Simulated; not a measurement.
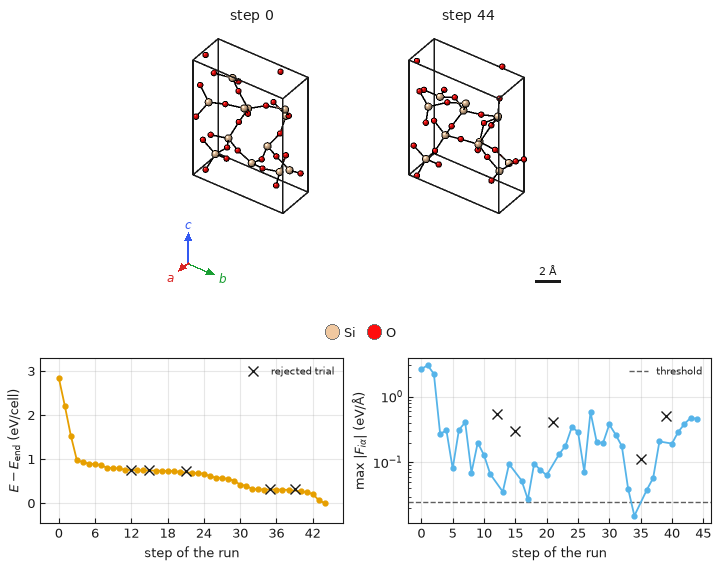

First and last geometry of a relaxation of a defect cell of composition Si12O23 (cell charge +2), with the history of the run. Style: ball-and-stick. Shown: the cell of the calculation, slightly off an axis.

Case: O vacancy (site a), charge +2, atoms relaxed at the host's cell.

The calculation used DFT PBE, scalar-relativistic, plane waves, PAW. Set-up: plane-wave cutoff 420 eV; k-point mesh 2 × 2 × 2; occupations gaussian; smearing width 0.01 eV; no spin polarisation; atoms relaxed in a fixed cell; force threshold 0.025 eV/Å; at most 45 steps.

> Read the history and describe the run.

The relaxation stopped without meeting its thresholds, so the last structure isn't shown to be converged. It used up its limit of 45 steps. The atom that moves furthest is a Si atom (1.80 Å along [0 1 2]). Largest moves by element: Si 1.80 Å, O 1.51 Å. The cell doesn't change. Some distances before and after: Si–Si 3.042 → 6.528 Å, O–Si 4.992 → 1.919 Å, O–Si 5.070 → 2.070 Å, O–Si 1.624 → 1.820 Å. New bonds form: O–Si (4.99 → 1.92 Å). Among the angles between lasting bonds that change: Si–O–Si 154.8° → 124.1°, Si–O–Si 153.3° → 123.3°, Si–O–Si 156.4° → 132.3°. Over 39 accepted moves (44 points after the start) the energy falls by 2.848 eV per cell of the calculation. The largest force component goes from 2.6 to 0.46 eV/Å. The line search rejected the trial steps at points 12, 15, 21, 35, 39 of the run, counted from 0. The forces were under the threshold at step 34, but the run went on from there. The run took about 26 core-minutes on a shared host.

Limits of the set-up: the cell is charged, on a uniform background, and energies carry no finite-size correction.
